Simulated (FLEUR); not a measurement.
## Energy of PbTe along an even scaling of the cell

System: PbTe (Fm-3m, 2 atoms in the cell).
Method: Kohn-Sham DFT of a periodic cell, PBEsol, all-electron, no spin polarisation (FLEUR MaX-R8.1 (later development tree)).

The 7 runs differ only in the geometry, by an even scaling of the cell at fixed fractional positions. The structure derives from an entry of the Crystallography Open Database.

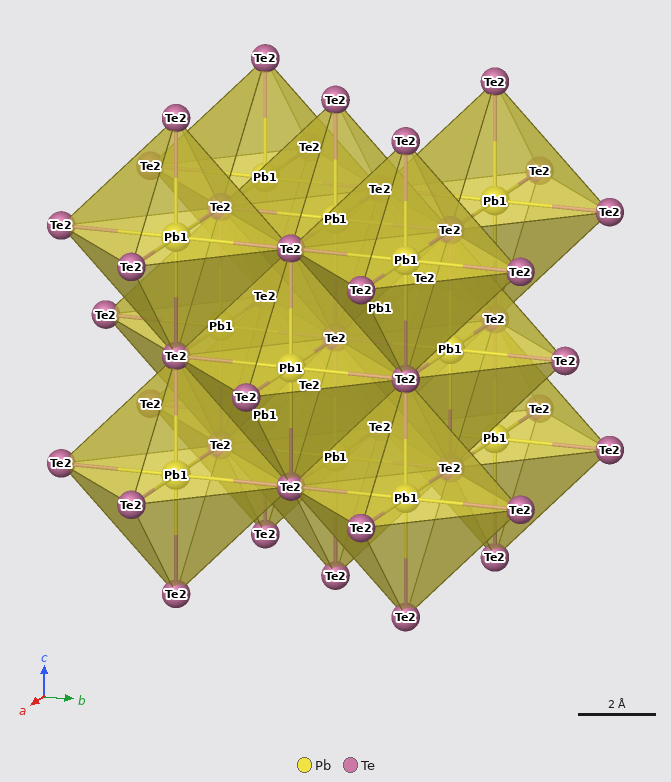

Figure 1. The structure of run 4 (polyhedral view of the cell 4 times as large as that of the calculation, set on its symmetry axes, seen slightly off an axis; polyhedra are completed across the faces of the cell; atoms are numbered from 1 in the order of the input).

**Input of run 4**
```
<?xml version="1.0" encoding="UTF-8" standalone="no"?>
<fleurInput fleurInputVersion="0.39">
   <comment>
      TePb                                                                                                
   </comment>
   <calculationSetup>
      <cutoffs Kmax="4.1" Gmax="12.7" GmaxXC="12.7" numbands="0"/>
      <scfLoop itmax="60" minDistance="0.00001" maxIterBroyd="15" imix="Anderson" alpha="0.05" precondParam="0.0" spinf="2.0" sdNocoIR="T"/>
      <coreElectrons ctail="T" frcor="F" kcrel="0" coretail_lmax="0"/>
      <xcFunctional name="PBEs" relativisticCorrections="F"/>
      <magnetism jspins="1"/>
      <soc l_soc="F" theta="0.0" phi="0.0" spav="F"/>
      <expertModes spex="0" secvar="F"/>
      <geometryOptimization l_f="F" forcealpha="1.0" forcemix="BFGS" epsdisp="0.00001" epsforce="0.00001"/>
      <ldaU l_linMix="F" mixParam="0.05" spinf="1.0"/>
   </calculationSetup>
   <cell>
      <bzIntegration valenceElectrons="42.0" mode="hist" fermiSmearingEnergy="0.00183747">
         <kPointListSelection listName="default-1"/>
         <!-- k-points included here -->
         <xi:include xmlns:xi="http://www.w3.org/2001/XInclude" href="kpts.xml"> </xi:include>
      </bzIntegration>
      <!-- symmetry operations included here -->
      <xi:include xmlns:xi="http://www.w3.org/2001/XInclude" href="sym.xml"> </xi:include>
      <bulkLattice scale="1.0">
         <bravaisMatrix>
            <row-1>    0.0000000000000000     6.1057051085825993     6.1057051085825993</row-1>
            <row-2>    6.1057051085825993     0.0000000000000000     6.1057051085825993</row-2>
            <row-3>    6.1057051085825993     6.1057051085825993     0.0000000000000000</row-3>
         </bravaisMatrix>
      </bulkLattice>
   </cell>
   <atomSpecies>
      <species name="Lead (Pb)" element="Pb" atomicNumber="82">
         <mtSphere radius="2.66" gridPoints="879" logIncrement="0.015"/>
         <atomicCutoffs lmax="10" lnonsphr="10"/>
         <electronConfig flipSpins="F">
            <coreConfig>(1s1/2) (2s1/2) (2p1/2) (2p3/2) (3s1/2) (3p1/2) (3p3/2) (4s1/2) (3d3/2) (3d5/2) (4p1/2) (4p3/2) (4d3/2) (4d5/2) (4f5/2) (4f7/2) (5s1/2)</coreConfig>
            <valenceConfig>(5p1/2) (5p3/2) (6s1/2) (5d3/2) (5d5/2) (6p1/2) (6p3/2)</valenceConfig>
            <stateOccupation state="(6p1/2)" spinUp="0.333333" spinDown="0.333333"/>
            <stateOccupation state="(6p3/2)" spinUp="0.666667" spinDown="0.666667"/>
         </electronConfig>
         <energyParameters s="6" p="6" d="5" f="5"/>
         <lo type="SCLO" l="1" n="5" eDeriv="0"/>
         <lo type="SCLO" l="1" n="5" eDeriv="1"/>
         <lo type="SCLO" l="0" n="6" eDeriv="2"/>
         <lo type="SCLO" l="2" n="5" eDeriv="2"/>
         <lo type="SCLO" l="3" n="5" eDeriv="2"/>
      </species>
      <species name="Tellurium (Te)" element="Te" atomicNumber="52">
         <mtSphere radius="2.66" gridPoints="879" logIncrement="0.015"/>
         <atomicCutoffs lmax="10" lnonsphr="10"/>
         <electronConfig flipSpins="F">
            <coreConfig>(1s1/2) (2s1/2) (2p1/2) (2p3/2) (3s1/2) (3p1/2) (3p3/2) (4s1/2) (3d3/2) (3d5/2)</coreConfig>
            <valenceConfig>(4p1/2) (4p3/2) (5s1/2) (4d3/2) (4d5/2) (5p1/2) (5p3/2)</valenceConfig>
            <stateOccupation state="(5p1/2)" spinUp="0.666667" spinDown="0.666667"/>
            <stateOccupation state="(5p3/2)" spinUp="1.333333" spinDown="1.333333"/>
         </electronConfig>
         <energyParameters s="5" p="5" d="5" f="4"/>
         <lo type="SCLO" l="1" n="4" eDeriv="0"/>
         <lo type="SCLO" l="1" n="4" eDeriv="1"/>
         <lo type="SCLO" l="2" n="4" eDeriv="0"/>
         <lo type="SCLO" l="2" n="4" eDeriv="1"/>
         <lo type="SCLO" l="0" n="5" eDeriv="2"/>
         <lo type="SCLO" l="3" n="4" eDeriv="2"/>
      </species>
   </atomSpecies>
   <atomGroups>
      <atomGroup species="Lead (Pb)">
         <relPos label="                   1">.0000000000 .0000000000 .0000000000</relPos>
         <force calculate="T" relaxXYZ="TTT"/>
      </atomGroup>
      <atomGroup species="Tellurium (Te)">
         <relPos label="                   2">1.000/2.000 1.000/2.000 1.000/2.000</relPos>
         <force calculate="T" relaxXYZ="TTT"/>
      </atomGroup>
   </atomGroups>
   <output dos="F" band="F" slice="F">
      <checks vchk="F" cdinf="F"/>
      <bandDOS minEnergy="-.5*Htr" maxEnergy="0.5*Htr" sigma="0.015" storeEVData="T"/>
      <vacuumDOS vacdos="F" integ="F" star="F" nstars="0" locx1="0.0" locy1="0.0" locx2="0.0" locy2="0.0" nstm="0" tworkf="0.0"/>
      <unfoldingBand unfoldBand="F" supercellX="1" supercellY="1" supercellZ="1"/>
      <plotting iplot="0" polar="F">
         <plot TwoD="T" vec1="  1.0  0.0  0.0" vec2="  0.0  1.0  0.0" vec3="  0.0  0.0  1.0" zero="  0.0  0.0  0.0" file="plot"/>
      </plotting>
      <chargeDensitySlicing numkpt="0" minEigenval="0.0" maxEigenval="0.0" nnne="0" pallst="F"/>
      <specialOutput eonly="F"/>
      <moessbauerParams electricFieldGradient="T" isomerShift="T" coreHyperfine="T" valenceHyperfine="T"/>
      <magneticCircularDichroism mcd="F" energyLo="-10.0" energyUp="0.0"/>
   </output>
  <!-- We include the file relax.xml here to enable relaxations (see documentation) -->
  <xi:include xmlns:xi="http://www.w3.org/2001/XInclude" href="relax.xml"> <xi:fallback/> </xi:include>
</fleurInput>
```

Command:
```bash
inpgen -f crystal.txt -profile fastHighL; fleur_MPI
```

Lattice vectors (Å) and fractional positions of run 4:
```
   0.000000    3.231000    3.231000
   3.231000    0.000000    3.231000
   3.231000    3.231000    0.000000
Pb  0.000000  0.000000  0.000000
Te  0.500000  0.500000  0.500000
```

Run 2 has the same physical settings and fractional positions; its lattice vectors (Å) are:
```
   0.000000    3.187332    3.187332
   3.187332    0.000000    3.187332
   3.187332    3.187332    0.000000
```

**Results, with one run withheld**

| run | volume per atom (Å³) | free energy per atom, from the lowest run given (meV) | gap on the mesh (eV) |
| --- | --- | --- | --- |
| 1 | 31.706 | 13.48 | 0.86 |
| 2 | 32.380 | ? | ? |
| 3 | 33.055 | 0.28 | 0.93 |
| 4 | 33.730 | 0.00 | 0.96 |
| 5 | 34.404 | 3.37 | 0.98 |
| 6 | 35.079 | 9.96 | 1.01 |
| 7 | 35.753 | 19.47 | 1.03 |

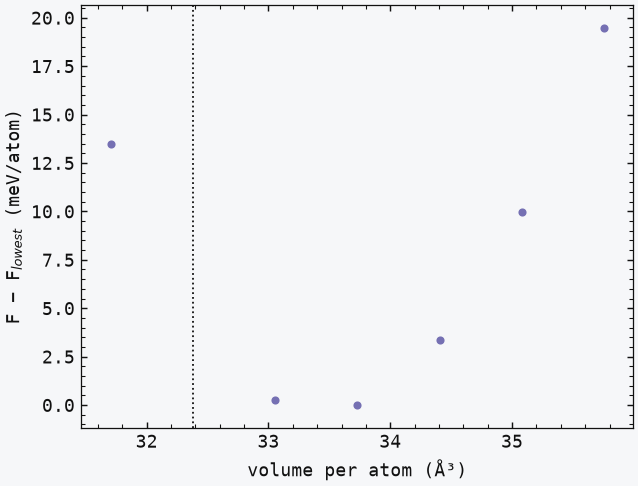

Figure 2. Free energy per atom of the runs given; the dotted line marks run 2.

What should run 2 give?

A cubic polynomial in V^(−2/3) (the Birch–Murnaghan form), fitted to the 6 runs given, misses them by at most 0.01 meV per atom. With x = V^(−2/3) − 0.09545 Å⁻², it reads F = 0.56608 − 2028.2 x + 1.1247e+06 x² + 3.1167e+06 x³ (meV per atom). At run 2 it gives 4.62 meV per atom, and the run itself gives 4.61. The fit has its minimum at 33.438 Å³ per atom, where V d²F/dV² gives 44.8 GPa: the bulk modulus at this level, since symmetry fixes the shape and the positions. The gap on the mesh goes, without turning, from 0.86 eV in run 1 to 1.03 eV in run 7; run 2 has 0.90 eV. These are gaps of this functional on this mesh, which can miss the band edges; they aren't the measured gap.

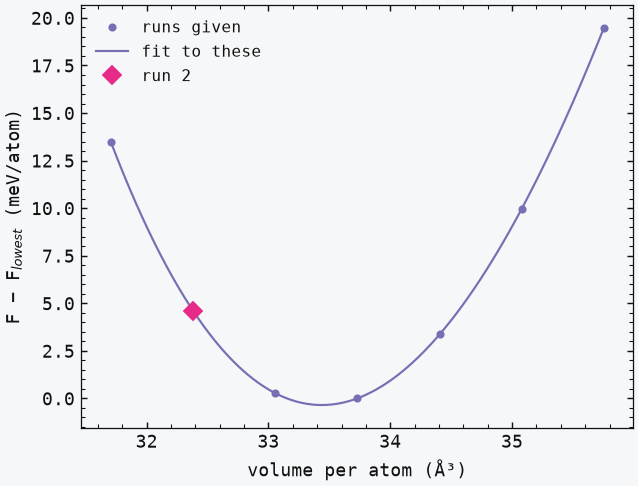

Figure 3. The fit and the withheld run.

**Output (run 2)**
```
Welcome to FLEUR        (www.flapw.de)
      MaX-Release 8.1          (www.max-centre.eu)

 ========== k-point set info ==========
 Selected k-point list: default-1
 k-point list type: mesh
 7 x 7 x 7
 Number of k points: 20

 ------------Calculation Setup---------------------------
 Number of MPI-tasks      :            1
 Number of PE/node        :            1
 Number of OMP-threads    :            1
 Most efficient MPI parallelization for:
           1           2           4           5          10          20
 Additional eigenvalue parallelization possible
 Number of basis functions:          615
 Approximate size of matrices (H+S) per k-point:         0.006 GB
 --------------------------------------------------------

 Iteration:     1   Distance:       8.46482479 me/bohr^3

 Iteration:     2   Distance:       7.93692037 me/bohr^3

 Iteration:     3   Distance:       3.13828919 me/bohr^3

 Iteration:     4   Distance:       0.82833970 me/bohr^3

 Iteration:     5   Distance:       0.63826434 me/bohr^3

 Iteration:     6   Distance:       0.06172214 me/bohr^3

 Iteration:     7   Distance:       0.03543367 me/bohr^3

 Iteration:     8   Distance:       0.00988720 me/bohr^3

 Iteration:     9   Distance:       0.00396233 me/bohr^3

 Iteration:    10   Distance:       0.00064848 me/bohr^3

 Iteration:    11   Distance:       0.00043513 me/bohr^3

 Iteration:    12   Distance:       0.00007201 me/bohr^3

 Iteration:    13   Distance:       0.00000946 me/bohr^3

 ********************************************************************
 Run finished successfully
 Stop message:
   all done
 ********************************************************************
```

Notes: Spin–orbit coupling is left out, which matters for Pb.

Wall time of the runs with 2 atoms in the input: PBEsol equation of state (6 runs), 26 to 35 s each; PBEsol single point, 40 s. They ran on one thread of Intel Xeon 6975P-C (Granite Rapids). Each time covers all that its run computed. The hosts were shared with other jobs, which can slow a run.
